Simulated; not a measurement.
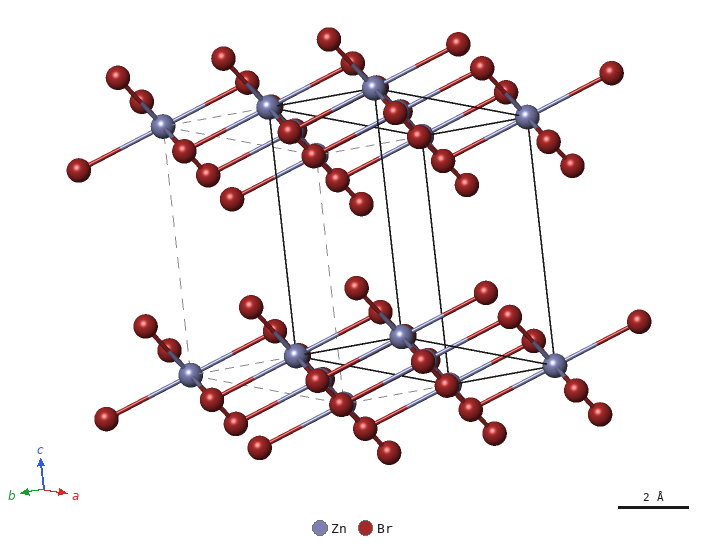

We look at a ball-and-stick model of the crystal from a general direction. A block of 1×2×1 cells is shown, with one conventional unit cell in solid outline. Some neighbours outside the box are added.

State composition, symmetry and coordination.

Its composition is ZnBr2. The atoms follow space group C2/m (No. 12); the Bravais lattice is base-centred monoclinic. The cell comprises 2 formula units: 2 Zn, 4 Br. The numbers of neighbours within bonding distance are Zn 6 and Br 3.

Origin of the cell: a structure listed in the Materials Project. The cell was then strained or its atoms displaced on purpose. The program was used for an electronic-structure calculation on it.

At this level of theory the cell isn't at rest (compressed, at 7 GPa and force components up to 2.3 eV/Å), so its distances can differ from those at equilibrium, the more so the softer the solid.

Time and hardware: the PBEsol single point behind this (3 atoms in its input) needed 4.2 s of wall time on one thread (processor not recorded). The program was a development build.
